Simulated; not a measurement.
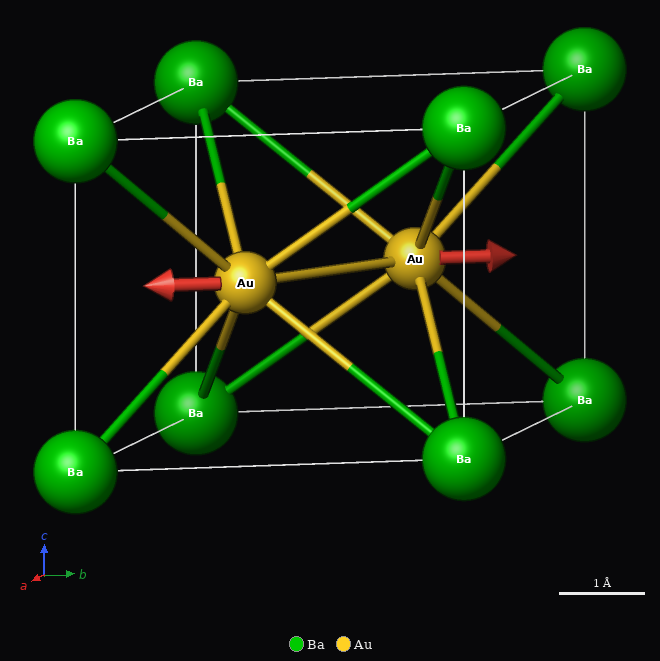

Normal modes of crystalline BaAu2 at 0.98 times its rest volume, at the zone centre. The optical levels lie at 50, 91 (×2), 94, 122 (×2) cm⁻¹. One mode is drawn. Displacements are drawn as red arrows; their common scale and sign are arbitrary. The picture is a ball-and-stick view of the cell of the calculation, seen slightly off an axis.

Computed with DFT LDA, scalar-relativistic, plane waves, PAW. (plane-wave cutoff 420 eV; k-point mesh 12 × 12 × 10; occupations fermi dirac; smearing width 0.15 eV; no spin polarisation)

The frequencies depend somewhat on the k-mesh and the smearing.

Which of these frequencies is the drawn mode's?

The level at 122 cm⁻¹. This is the E₂g mode (doubly degenerate; one member of the set is drawn), the highest optical level, Raman-active by symmetry. The Ba atoms stay at rest; atoms of one kind move against one another, with no net shift of their sublattice.

Time and hardware: the LDA phonon run behind this took 3.6 min on one thread of Arm Neoverse V2, with a peak memory of 1.7 GiB. The host was shared, so the time is rough. The program was a development build.
